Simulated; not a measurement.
Run report: MoP, geometry relaxation

- system: MoP (2 atoms in the cell)
- method: DFT PBEsol, scalar-relativistic, plane waves, PAW, no spin polarisation

The structure derives from an entry of the Crystallography Open Database. It belongs to a series of runs on one base structure; here: biaxial strain in the a-b plane, c and atoms relaxed: +2.0 %. Figures and captions count atoms from 1; the log counts them from 0 in places.

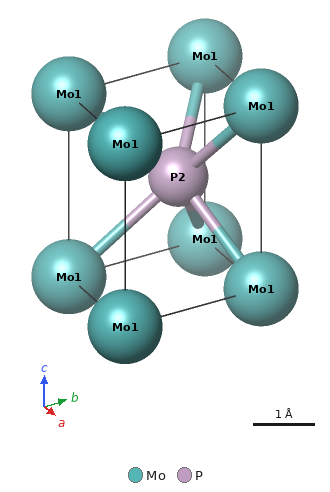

**Figure 1.** The input geometry (ball-and-stick view of the cell of the calculation, seen slightly off an axis; atoms are numbered from 1 in the order of the input).

## Summary

| quantity | value |
| --- | --- |
| outcome | converged |
| space group (tolerance 0.01 Å) | P-6m2 (187) |
| electrons treated | 19 |
| free energy | −5639.0125 eV |
| Fermi energy | 16.874 eV |
| gap on the k-point mesh | none (metallic) |
| pressure | −4.82 GPa |
| final volume | 29.03 Å³ |
| largest force (length of the vector) at the end | under 0.001 eV/Å |
| final cell | a = 3.270 Å, b = 3.270 Å, c = 3.134 Å, α = 90.00°, β = 90.00°, γ = 120.00° |
| hardware | 1 thread of Arm Neoverse V2, 24 GiB of memory available, shared host |
| wall time | 55 s |
| peak memory | 0.46 GiB |

## Input file
```yaml
crystal:
  lattice:
    - [3.2703593738, 0.0, 0.0]
    - [-1.6351796869, 2.8322142972, 0.0]
    - [0.0, 0.0, 3.136045476]
  atoms:
    - { symbol: Mo, position: [0.0, 0.0, 0.0] }
    - { symbol: P, position: [0.3333333333, 0.6666666667, 0.5] }
basis:
  ecutwfc: 420
kpoints:
  mp_grid: { grid: [18, 18, 16] }
hamiltonian:
  xc: pbesol
scf:
  occupations: { method: gaussian, width: 0.1 }
output:
  forces: true
  stress: true
  eigenvalues: true
  write_density: true
  write_potential: true
  elf: true
  volumetric_format: npy
relax:
  adjacent_minimum: "off"
  f_tol: 0.008
  max_steps: 40
  cell: { stress_tol: 0.015, fix: [a, b, gamma] }
```

Launched with:
```bash
dft run input.yaml --threads 1 --pin off --max-ram 2560MiB --backend cpu --events-out ev --progress --plain --runs-dir out
```

## Output
```
Engine: dft, aarch64-unknown-linux-gnu
Pseudopotentials: kind: paw
Pseudopotential: Mo, paw, valence charge 14, recommended cutoff 420 eV (normal), Mo.paw
Pseudopotential: P, paw, valence charge 5, recommended cutoff 420 eV (normal), P.paw
Functional definition: PBEsol
  exchange = pbesol_x
  correlation = pbesol_c
Crystal: 2 atoms, lattice volume = 29.047 Å³
Basis set: ecut = 420 eV, 599 PW (Γ), exchange–correlation on 48×48×48 points (8 copies of the dense FFT grid, shifted against one another)
Bands: 14, of which v1, the nominal top of the filled ones, is band 10 counted from 1 (9 counted from 0)
Symmetry: 12 space group operations
Space group: P-6m2 (ITA 187), of the structure as read, at distance tolerance 3.1e-5 Å
k-points: 333 of 5184 (time reversal used)
Non-local potential: Mo, projectors of the file, l = 0: 3, l = 1: 2, l = 2: 2, l = 3: 1
Non-local potential: P, projectors of the file, l = 0: 2, l = 1: 2, l = 2: 2
PAW form: soft (Blöchl's): semilocal exchange-correlation on the pseudo side does not see the compensation charge
PAW frozen core: Mo, regenerated for the run's functional, and the local potential with it (the file was generated under x = pbe(κ = 0.804, μ = 0.2195149727645171), c = pbe(β = 0.06672455060314922))
PAW frozen core: P, regenerated for the run's functional, and the local potential with it (the file was generated under x = pbe(κ = 0.804, μ = 0.2195149727645171), c = pbe(β = 0.06672455060314922))
PAW one-centre angular grid: Mo, 590 points (default); XC on 64 Gauss nodes
PAW one-centre angular grid: P, 110 points (default); XC on 64 Gauss nodes
Initial density: superposition of atomic densities (neutral atoms: chi_scale 0, normalization atom), corrected by the library's trained network
Initial wavefunctions: pseudopotential atomic-orbital guess
Functional: x = pbesol(κ = 0.804, μ = 0.12345679012345678), c = pbesol(β = 0.046)
SCF iter   1: F=—  HF=-5639.013700 eV  |F-HF|=—  |Δ(HF+E_count)|=         —  Δρ=7.90e-3  dr2=8.88e-3  ethr=1.77e-3  ⟨swp⟩=5.0  Hψ=27404  notcnv=0
preconditioner: auto → none  [metal: Δε(μ)=0.001 eV  Ē_g=8.771 eV  σ=0.100 eV  W_gap=0.01  n_scr=8 (ndim 8)  ℏωp=22.9 eV  f_vac=0.000  D(μ)=0.96/eV (n_scr^D=8)  sad-step TF]
SCF iter   2: F=—  HF=-5639.012768 eV  |F-HF|=—  |Δ(HF+E_count)|=   9.32e-4  Δρ=4.46e-3  dr2=3.05e-3  ethr=4.67e-5  ⟨swp⟩=1.1  Hψ=7347  notcnv=0
SCF iter   3: F=—  HF=-5639.012513 eV  |F-HF|=—  |Δ(HF+E_count)|=   2.56e-4  Δρ=2.41e-4  dr2=1.04e-5  ethr=1.60e-5  ⟨swp⟩=2.3  Hψ=6820  notcnv=0
SCF iter   4: F=—  HF=-5639.012513 eV  |F-HF|=—  |Δ(HF+E_count)|=   6.44e-7  Δρ=4.06e-5  dr2=2.69e-7  ethr=5.49e-8  ⟨swp⟩=2.2  Hψ=7514  notcnv=0
iter 5 did not close the SCF: its close was put off for the readings that it lacked (scf_convergence_deferred on its scf_iter line)
SCF iter   5: F=-5639.012513 eV  HF=-5639.012513 eV  |F-HF|=2.86e-10  |Δ(HF+E_count)|=   1.72e-8  Δρ=4.35e-6  dr2=2.75e-9  ethr=1.42e-9  ⟨swp⟩=2.1  Hψ=6421  notcnv=0
SCF iter   6: F=-5639.012513 eV  HF=-5639.012513 eV  |F-HF|=0.00e0  |Δ(HF+E_count)|=  8.39e-10  Δρ=4.56e-7  dr2=2.32e-11  ethr=1.45e-11  ⟨swp⟩=5.7  Hψ=24510  notcnv=0
SCF 1 converged in 6 iterations: F = -5639.012513 eV  dr2 = 2.32e-11
  greatest PAW one-centre occupation: 0.999 electrons in one spin orbital (limit 2), on the Mo atom at site 0 (counted from 0), in its partial waves of l = 0
relax step   1: F+E_penalty+E_count = -5639.01251339 eV  Δ(F+E_penalty+E_count) = +0.000e0 eV  max|allowed force component| = 3.701e-17 eV/Å  Δτ_max = 0.0000 Å  P = -5.005 GPa  Ω = 29.047 Å³  fix = [a, b, gamma]  reactions: a -7.335, b -7.335 GPa  (6 SCF iters, dr2 threshold 1.00e-7 eV, accepted)
Crystal: 2 atoms, lattice volume = 29.018 Å³
Initial density: handed on by an earlier stage of this run
Initial wavefunctions: those handed on with the density
iter 1 solved again at ethr=2.20e-8 eV; its pass at ethr=3.10e-3 eV (dr2=4.18e-6 eV) is discarded
SCF iter   1: F=—  HF=-5639.012538 eV  |F-HF|=—  |Δ(HF+E_count)|=         —  Δρ=1.24e-4  dr2=4.66e-6  ethr=2.20e-8  ⟨swp⟩=3.1  Hψ=31603  notcnv=0
preconditioner: auto → none  [metal: Δε(μ)=0.004 eV  Ē_g=8.773 eV  σ=0.100 eV  W_gap=0.02  n_scr=8 (ndim 8)  ℏωp=22.9 eV  f_vac=0.000  D(μ)=0.98/eV (n_scr^D=8)]
SCF iter   2: F=—  HF=-5639.012538 eV  |F-HF|=—  |Δ(HF+E_count)|=   7.60e-7  Δρ=4.96e-5  dr2=5.70e-7  ethr=2.20e-8  ⟨swp⟩=2.5  Hψ=6560  notcnv=0
iter 3 did not close the SCF: its close was put off for the readings that it lacked (scf_convergence_deferred on its scf_iter line)
SCF iter   3: F=-5639.012538 eV  HF=-5639.012538 eV  |F-HF|=5.18e-9  |Δ(HF+E_count)|=   1.09e-7  Δρ=1.16e-5  dr2=2.02e-8  ethr=3.00e-9  ⟨swp⟩=2.2  Hψ=6346  notcnv=0
iter 4 did not close the SCF: its close was put off for the readings that it lacked (scf_convergence_deferred on its scf_iter line)
SCF iter   4: F=-5639.012538 eV  HF=-5639.012538 eV  |F-HF|=1.64e-11  |Δ(HF+E_count)|=  5.62e-10  Δρ=1.54e-6  dr2=2.64e-10  ethr=1.06e-10  ⟨swp⟩=2.0  Hψ=6956  notcnv=0
iter 5 did not close the SCF: its close was put off for the readings that it lacked (scf_convergence_deferred on its scf_iter line)
SCF iter   5: F=-5639.012538 eV  HF=-5639.012538 eV  |F-HF|=2.73e-12  |Δ(HF+E_count)|=  5.73e-11  Δρ=1.65e-7  dr2=3.27e-12  ethr=1.39e-12  ⟨swp⟩=2.0  Hψ=6725  notcnv=0
SCF iter   6: F=-5639.012538 eV  HF=-5639.012538 eV  |F-HF|=3.64e-12  |Δ(HF+E_count)|=  1.82e-12  Δρ=2.78e-8  dr2=1.13e-13  ethr=1.00e-12  ⟨swp⟩=4.0  Hψ=18463  notcnv=0
SCF 2 converged in 6 iterations: F = -5639.012538 eV  dr2 = 1.13e-13
relax step   2: F+E_penalty+E_count = -5639.01253760 eV  Δ(F+E_penalty+E_count) = -2.421e-5 eV  max|allowed force component| = 1.850e-17 eV/Å  Δτ_max = 0.0000 Å  P = -4.741 GPa  Ω = 29.018 Å³  energy of the carried Pulay correction = +6.304e-6 eV  fix = [a, b, gamma]  reactions: a -7.186, b -7.186 GPa  (6 SCF iters, dr2 threshold 2.00e-7 eV, accepted)
Crystal: 2 atoms, lattice volume = 29.027 Å³
iter 1 solved again at ethr=2.01e-9 eV; its pass at ethr=3.10e-3 eV (dr2=3.81e-7 eV) is discarded
SCF iter   1: F=—  HF=-5639.012539 eV  |F-HF|=—  |Δ(HF+E_count)|=         —  Δρ=3.77e-5  dr2=4.27e-7  ethr=2.01e-9  ⟨swp⟩=3.1  Hψ=31613  notcnv=0
preconditioner: auto → none  [metal: Δε(μ)=0.004 eV  Ē_g=8.771 eV  σ=0.100 eV  W_gap=0.02  n_scr=8 (ndim 8)  ℏωp=22.9 eV  f_vac=0.000  D(μ)=0.98/eV (n_scr^D=8)]
iter 2 did not close the SCF: its close was put off for the readings that it lacked (scf_convergence_deferred on its scf_iter line)
SCF iter   2: F=-5639.012540 eV  HF=-5639.012540 eV  |F-HF|=2.76e-8  |Δ(HF+E_count)|=   5.05e-7  Δρ=1.50e-5  dr2=5.21e-8  ethr=2.01e-9  ⟨swp⟩=2.5  Hψ=6564  notcnv=0
iter 3 did not close the SCF: its close was put off for the readings that it lacked (scf_convergence_deferred on its scf_iter line)
SCF iter   3: F=-5639.012540 eV  HF=-5639.012540 eV  |F-HF|=4.76e-10  |Δ(HF+E_count)|=   9.97e-9  Δρ=3.50e-6  dr2=1.86e-9  ethr=2.74e-10  ⟨swp⟩=2.2  Hψ=6356  notcnv=0
iter 4 did not close the SCF: its close was put off for the readings that it lacked (scf_convergence_deferred on its scf_iter line)
SCF iter   4: F=-5639.012540 eV  HF=-5639.012540 eV  |F-HF|=1.82e-12  |Δ(HF+E_count)|=  4.55e-11  Δρ=4.70e-7  dr2=2.44e-11  ethr=9.78e-12  ⟨swp⟩=2.0  Hψ=6930  notcnv=0
iter 5 did not close the SCF: its close was put off for the readings that it lacked (scf_convergence_deferred on its scf_iter line)
SCF iter   5: F=-5639.012540 eV  HF=-5639.012540 eV  |F-HF|=2.73e-12  |Δ(HF+E_count)|=  4.55e-12  Δρ=4.94e-8  dr2=2.98e-13  ethr=1.00e-12  ⟨swp⟩=1.0  Hψ=4663  notcnv=0
SCF iter   6: F=-5639.012540 eV  HF=-5639.012540 eV  |F-HF|=9.09e-13  |Δ(HF+E_count)|=  9.09e-13  Δρ=8.55e-9  dr2=8.47e-15  ethr=1.00e-12  ⟨swp⟩=3.2  Hψ=16832  notcnv=0
SCF 3 converged in 6 iterations: F = -5639.012540 eV  dr2 = 8.47e-15
relax step   3: F+E_penalty+E_count = -5639.01253979 eV  Δ(F+E_penalty+E_count) = -2.189e-6 eV  max|allowed force component| = 5.089e-17 eV/Å  Δτ_max = 0.0000 Å  P = -4.821 GPa  Ω = 29.027 Å³  energy of the carried Pulay correction = +4.401e-6 eV  fix = [a, b, gamma]  reactions: a -7.231, b -7.231 GPa  (6 SCF iters, accepted)
Initial wavefunctions: pseudopotential atomic-orbital guess (no wavefunctions were taken with the density)
iter 1 solved again at ethr=2.73e-8 eV; its pass at ethr=3.10e-3 eV (dr2=5.18e-6 eV) is discarded
SCF iter   1: F=—  HF=-5639.012534 eV  |F-HF|=—  |Δ(HF+E_count)|=         —  Δρ=1.22e-6  dr2=4.99e-11  ethr=2.73e-8  ⟨swp⟩=3.1  Hψ=41154  notcnv=0
eigensolver tolerance schedule: the retry pair's looser diagonalisation over-reported the residual by 103910.81 of it (diagonalisation noise at 10.71 of the residual, at the tolerance the schedule requests for it); recorded, not acted on — ethr = c·dr2/N_el stays at c = 1.0e-1
preconditioner: auto → none  [metal: Δε(μ)=0.008 eV  Ē_g=8.770 eV  σ=0.100 eV  W_gap=0.05  n_scr=8 (ndim 8)  ℏωp=22.9 eV  f_vac=0.000  D(μ)=0.98/eV (n_scr^D=8)]
SCF iter   2: F=—  HF=-5639.012536 eV  |F-HF|=—  |Δ(HF+E_count)|=   1.09e-6  Δρ=6.84e-7  dr2=1.97e-11  ethr=1.00e-12  ⟨swp⟩=3.0  Hψ=9177  notcnv=0
iter 3 did not close the SCF: its close was put off for the readings that it lacked (scf_convergence_deferred on its scf_iter line)
SCF iter   3: F=-5639.012536 eV  HF=-5639.012536 eV  |F-HF|=0.00e0  |Δ(HF+E_count)|=  1.18e-11  Δρ=1.26e-7  dr2=1.66e-12  ethr=1.00e-12  ⟨swp⟩=1.0  Hψ=4662  notcnv=0
iter 4 did not close the SCF: its close was put off for the readings that it lacked (scf_convergence_deferred on its scf_iter line)
SCF iter   4: F=-5639.012536 eV  HF=-5639.012536 eV  |F-HF|=0.00e0  |Δ(HF+E_count)|=  1.82e-12  Δρ=4.16e-8  dr2=1.76e-13  ethr=1.00e-12  ⟨swp⟩=1.0  Hψ=4662  notcnv=0
iter 5 did not close the SCF: its close was put off for the readings that it lacked (scf_convergence_deferred on its scf_iter line)
SCF iter   5: F=-5639.012536 eV  HF=-5639.012536 eV  |F-HF|=9.09e-13  |Δ(HF+E_count)|=  9.09e-13  Δρ=1.61e-8  dr2=2.90e-14  ethr=1.00e-12  ⟨swp⟩=1.0  Hψ=4662  notcnv=0
iter 6 did not close the SCF: its close was put off for the readings that it lacked (scf_convergence_deferred on its scf_iter line)
SCF iter   6: F=-5639.012536 eV  HF=-5639.012536 eV  |F-HF|=0.00e0  |Δ(HF+E_count)|=  9.09e-13  Δρ=3.21e-9  dr2=9.68e-16  ethr=1.00e-12  ⟨swp⟩=1.0  Hψ=4662  notcnv=0
SCF iter   7: F=-5639.012536 eV  HF=-5639.012536 eV  |F-HF|=1.82e-12  |Δ(HF+E_count)|=    0.00e0  Δρ=8.95e-10  dr2=6.70e-17  ethr=1.00e-12  ⟨swp⟩=2.0  Hψ=13479  notcnv=0
SCF 4 converged in 7 iterations: F = -5639.012536 eV  dr2 = 6.70e-17
relax step   4: F+E_penalty+E_count = -5639.01253550 eV  Δ(F+E_penalty+E_count) = +4.288e-6 eV  max|allowed force component| = 5.089e-17 eV/Å  Δτ_max = 0.0000 Å  P = -4.821 GPa  Ω = 29.027 Å³  fix = [a, b, gamma]  reactions: a -7.231, b -7.231 GPa  stress off target by 5.52e-4 GPa on what of the cell is left free  SCF on the basis re-selected at this cell (its energy is not comparable with the rows above)  (7 SCF iters)
```

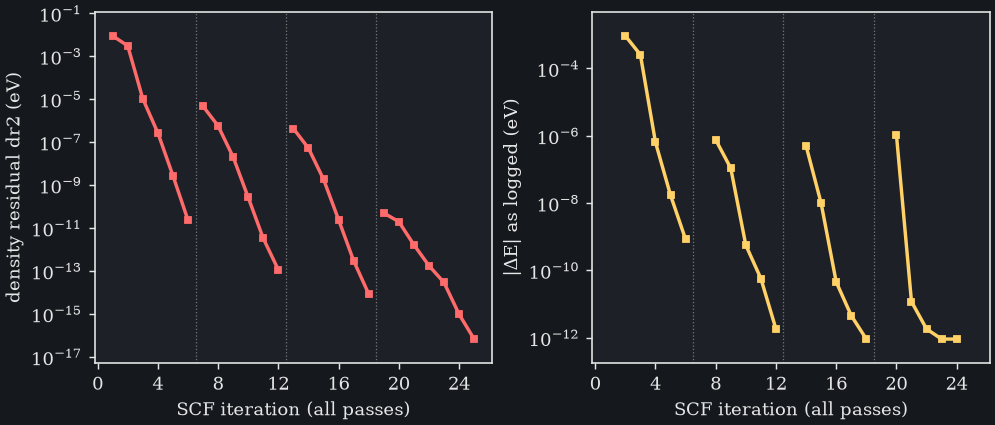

**Figure 2.** Convergence of the self-consistent field: density residual dr2 and size of the energy change against the SCF iteration. The dotted lines part the SCF passes of the relaxation: geometry steps, rejected trials and re-solves on a re-selected basis. The passes take 6, 6, 6 and 7 iterations.

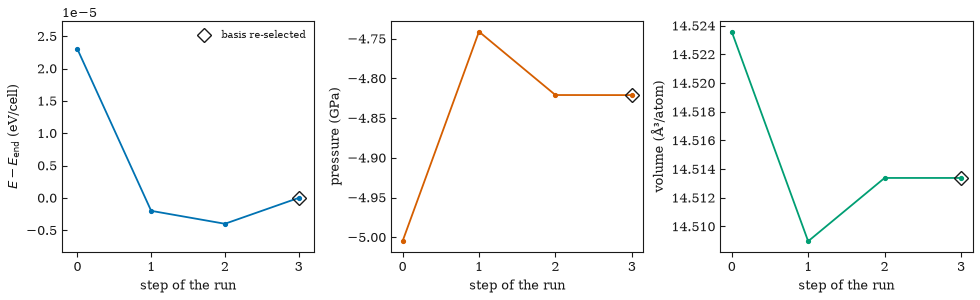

**Figure 3.** Progress of the relaxation, step by step (the first geometry is step 0 here and step 1 in the log). Over 2 geometry steps the energy falls by next to nothing (0.0 meV per cell of the calculation). All forces vanish by symmetry, so only the cell relaxes. Pressure: −5.01 GPa at the start and −4.82 GPa at the end. The atoms keep their places relative to the cell (all moves are under 0.005 Å). Cell: a = b stay at 3.270 Å, c 3.136 → 3.134 Å (−0.1 %). Volume −0.1 %. The space group stays P-6m2 (No. 187). A last SCF at the same geometry on a re-selected plane-wave basis shifts the energy by +0.0 meV per cell of the calculation.

```
basis re-selected at this cell: Δ(F+E_penalty+E_count) = +4.288e-6 eV, ΔP = -0.000 GPa vs the last step (what re-selecting the basis moved, of the pressure what is left beyond the Pulay correction that the steps carried, after the strain that the cell walked since its last selection, with what the two solves' SCF thresholds leave and, on support functions, any second-order correction that the steps lacked; it is no measure of the basis error at this ecutwfc). This SCF's stress stands 5.52e-4 GPa from its target on what of the cell is left free (relax.cell.stress_tol is 1.50e-2 GPa) and its largest allowed force component is 5.09e-17 eV/Å (relax.f_tol is 8.00e-3 eV/Å): within both
SCF converged after 7 iterations
Free energy (F): -5639.012536 eV
Harris-Foulkes:  -5639.012536 eV  (|F-HF|=1.82e-12)
Internal energy: -5639.007621 eV  (E = F + TS)
E sigma→0 (E₀):  -5639.010078 eV
Entropy (-TS):   -0.004914 eV (-2.457 meV/atom)
Fermi energy:    16.873725 eV
--- Per-component energies (eV) ---
  E_band       = -68.300867
  E_kinetic    = 516.713229
  E_local      = -1038.236068  (includes V_loc(G=0)·N_el)
  E_nonlocal   = 178.361749
  E_hartree    = 360.090039
  E_xc         = -245.786375
  E_vxc        = -292.311936  (∫ρ·V_xc dr)
  E_paw        = -3698.166398  (= ΣΔE_a)
  E_vpaw       = -153.007966  (= ΣTr[D̂ρ^β])
  E_aug_tail   = 0.000046  (compensation charges beyond the density's cutoff)
  E_ewald      = -1712.239239
  E_core_change = 0.255395  (= ΣΔE_core)
  E_smearing   = -0.004914  (= −TS)
  E_closure    = 0.000000  (closes the sum)
  Σ components = -5639.012536   (vs F -5639.012536, Δ=0.00e0)
--- Forces (eV/Å), atoms counted from 1 ---
  atom   1  Mo     0.00000000    -0.00000000     0.00000000
  atom   2  P      0.00000000    -0.00000000    -0.00000000
  max |Σ_I F_I| component: 2.31e-16 eV/Å
--- Stress (GPa, compression-positive) ---
       -7.231307      -0.000000      -0.000000
        0.000000      -7.231307      -0.000000
       -0.000000      -0.000000      -0.000552
  P = ⅓ Tr σ = -4.8211 GPa (-48.211 kbar)
--- Band table (eV; the first three rows and the last of 333) ---
  k-point 0: bands = ["-44.1855", "-18.3189", "-18.1826", "-18.1826", "3.0814", "12.7761", "13.4414", "13.4414", "16.5982", "17.2326", "17.2326", "21.0096", "21.0096", "22.1148"]
  k-point 1: bands = ["-44.1845", "-18.3322", "-18.1814", "-18.1814", "3.1476", "12.7173", "13.4732", "13.4732", "16.5311", "17.0444", "17.0444", "21.1705", "21.1705", "22.1719"]
  k-point 2: bands = ["-44.1818", "-18.3700", "-18.1779", "-18.1779", "3.3425", "12.5002", "13.5652", "13.5652", "16.4355", "16.6003", "16.6003", "21.4512", "21.4512", "22.3327"]
  k-point 332: bands = ["-44.1312", "-18.5826", "-18.3609", "-18.3332", "6.1577", "10.0900", "11.1396", "13.8261", "15.6574", "18.4421", "20.1035", "20.9854", "21.2746", "21.6494"]
--- Relaxed structure (3 steps of the walk, 3 accepted, 1 SCFs on fresh bases) ---
  F+E_penalty+E_count = -5639.01253550 eV   max|allowed force component| = 5.089e-17 eV/Å   (the final SCF, on the basis selected at the relaxed cell)
  cell:  # Å, volume = 29.0268 Å³
    - [3.2703593737911265, 1.5775835639504287e-96, 4.25253403845202e-20]
    - [-1.6351796868955633, 2.8322142972076847, -2.1262670192259982e-20]
    - [4.0778821556126717e-20, 1.3098762399306938e-34, 3.133841658173223]
  atoms:
    - { symbol: Mo, position: [-3.0814879110195774e-33, -3.700743415524894e-17, 4.7179021081102e-36] }
    - { symbol: P, position: [0.3333333333333333, 0.6666666666666666, 0.5] }
```

## Trajectory as extended XYZ (Å, eV, eV/Å), 4 frames, from step=1 to step=4
```
2
Lattice="3.2704 0.0000 0.0000 -1.6352 2.8322 0.0000 0.0000 0.0000 3.1360" Properties=species:S:1:pos:R:3:forces:R:3 step=1 energy=-5639.01251 pressure_GPa=-5.01
Mo    0.0000    0.0000    0.0000    0.0000   0.0000   0.0000
P     0.0000    1.8881    1.5680    0.0000   0.0000   0.0000
2
Lattice="3.2704 0.0000 0.0000 -1.6352 2.8322 0.0000 0.0000 0.0000 3.1329" Properties=species:S:1:pos:R:3:forces:R:3 step=2 energy=-5639.01254 pressure_GPa=-4.74
Mo    0.0000    0.0000    0.0000    0.0000   0.0000   0.0000
P     0.0000    1.8881    1.5664    0.0000   0.0000   0.0000
2
Lattice="3.2704 0.0000 0.0000 -1.6352 2.8322 0.0000 0.0000 0.0000 3.1338" Properties=species:S:1:pos:R:3:forces:R:3 step=3 energy=-5639.01254 pressure_GPa=-4.82
Mo    0.0000    0.0000    0.0000    0.0000   0.0000   0.0000
P     0.0000    1.8881    1.5669    0.0000   0.0000   0.0000
2
Lattice="3.2704 0.0000 0.0000 -1.6352 2.8322 0.0000 0.0000 0.0000 3.1338" Properties=species:S:1:pos:R:3:forces:R:3 step=4 energy=-5639.01254 pressure_GPa=-4.82
Mo    0.0000    0.0000    0.0000    0.0000   0.0000   0.0000
P     0.0000    1.8881    1.5669    0.0000   0.0000   0.0000
```

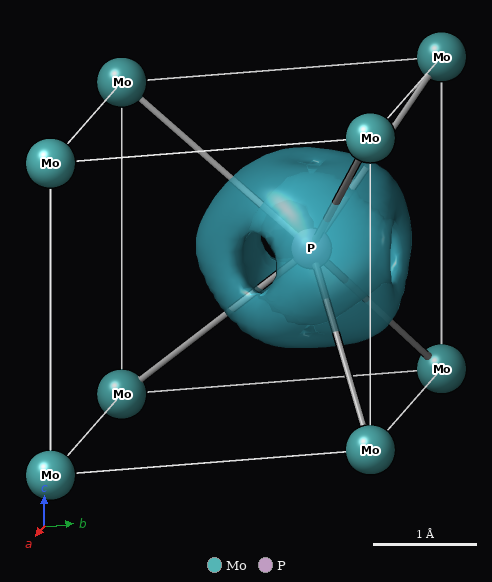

**Figure 4.** Isosurface of the ELF at 0.7 (cyan), seen slightly off an axis. Core shells and regions of very low density are left out. Sticks mark near contacts. The outline is the cell set on symmetry axes. Values along some short contacts: Mo–P (2.45 Å): the ELF is about 0.45 at the midpoint. The plotted fields are those of the smooth pseudo-waves, so they aren't physical inside the PAW spheres.

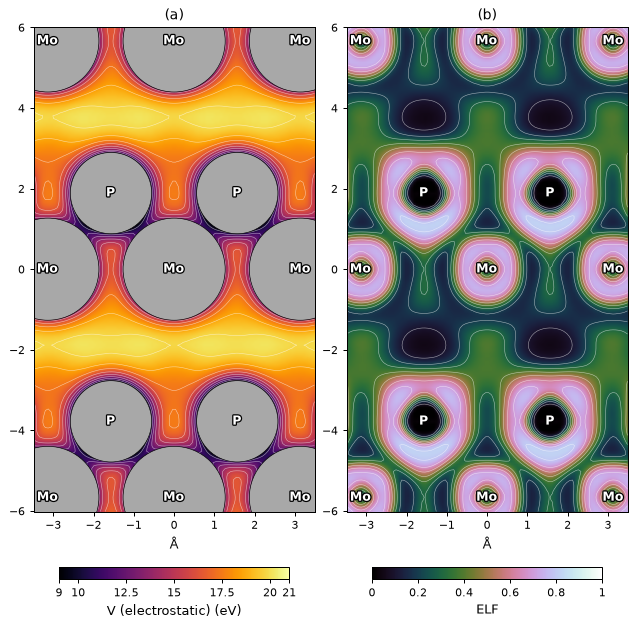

**Figure 5.** (a) electrostatic potential (local pseudopotential plus Hartree) felt by an electron; (b) electron localisation function on the (110) plane of the conventional cell. Grey discs, where drawn, cover atomic cores. Mo–P (2.45 Å): the ELF is about 0.45 at the midpoint. The strong features right at Mo lie inside the PAW spheres (semicore, d or f shells) and say nothing about bonding. Outside the cores the potential energy rises away from the atoms and is highest about 2.0 Å from the nearest atoms; outside the discs it spans about 11 eV, and its zero is arbitrary.
